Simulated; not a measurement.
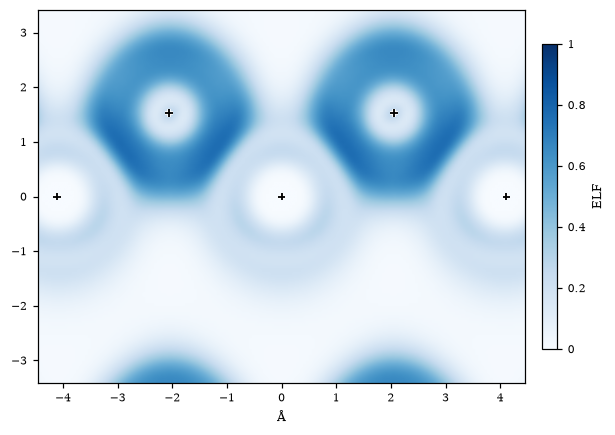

The electron localisation function on a plane through atoms (crosses mark nuclei in the plane).

All numbers below come from an electronic-structure code, DFT, HSE06, plane waves, PAW.

Candidates:
A. HgS, a = 4.13 Å, b = 4.13 Å, c = 9.46 Å, α = 90.00°, β = 90.00°, γ = 120.00°. Space group P3₂21; started from the measured structure prototype, which need not be the ambient phase; changed on purpose from its base cell (hydrostatic strain -0.8%).
B. InAs, a = 4.11 Å, b = 4.11 Å, c = 6.11 Å, α = 90.00°, β = 90.00°, γ = 90.00°. Space group I-4m2; started from the measured structure prototype, which need not be the ambient phase; changed on purpose from its base cell (biaxial xy strain -4.8%); computed pressure about 7 GPa in this cell.
C. CaO, a = 3.98 Å, b = 3.98 Å, c = 4.77 Å, α = 90.00°, β = 90.00°, γ = 120.00°. Space group P6₃/mmc; started from the h-MgO (five-fold) prototype, which need not be the ambient phase.

Which candidate gave the map?

Candidate B: InAs on the (010) plane of the conventional cell, which holds In and As. In–As (2.56 Å): the ELF peaks at about 0.75 between the atoms: localised, covalent bonding.

Wall time of the runs: HSE06 relaxation (4 atoms), 2.9 min on 2 threads; HSE06 single point (2 runs, 2 to 6 atoms), 2.4 to 4.9 min each on 4 threads. They ran on Intel Xeon at 2.5 GHz (Skylake/Cascade Lake). This isn't a like-for-like benchmark. The hosts were shared with other jobs. The program was a development build.
